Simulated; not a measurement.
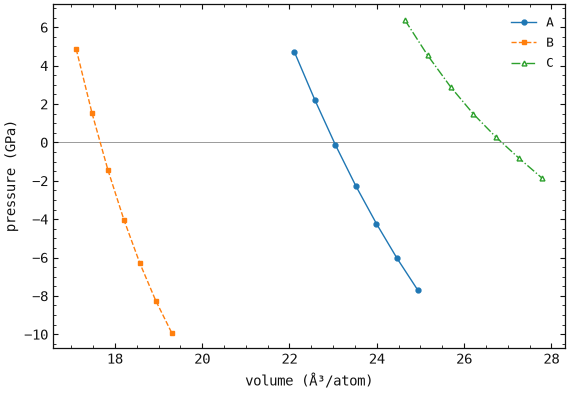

The figure shows the pressure against volume, with one curve for each element, for Au, Hf and Sb (all in space group Im-3m (No. 229)). The labels are replaced by letters.

Computed with an electronic-structure code: plane-wave DFT, no spin polarisation; energies at scaled volumes of the given cell, shape and fractions fixed, counted from the fit's minimum, third-order Birch-Murnaghan fit. Level: HSE06.

- k mesh: 6×6×6
- occupations: Fermi–Dirac
- smearing width: 0.05 eV
- potentials: built-in PAW
- wave cutoff: 420 eV
- density cutoff: 1680 eV

Q: Which letter stands for which compound?

A: A: Hf; B: Au; C: Sb.

Keep in mind: coarse k mesh (Hf, Au); spin-orbit coupling left out, heavy elements (Au).

Time and hardware: 3 timed runs behind this (HSE06 equation of state) needed 61 s to 1.7 min of wall time each, on 2 threads of AMD EPYC 7R13 (Zen 3). The hosts were shared with other jobs. The program was a development build.
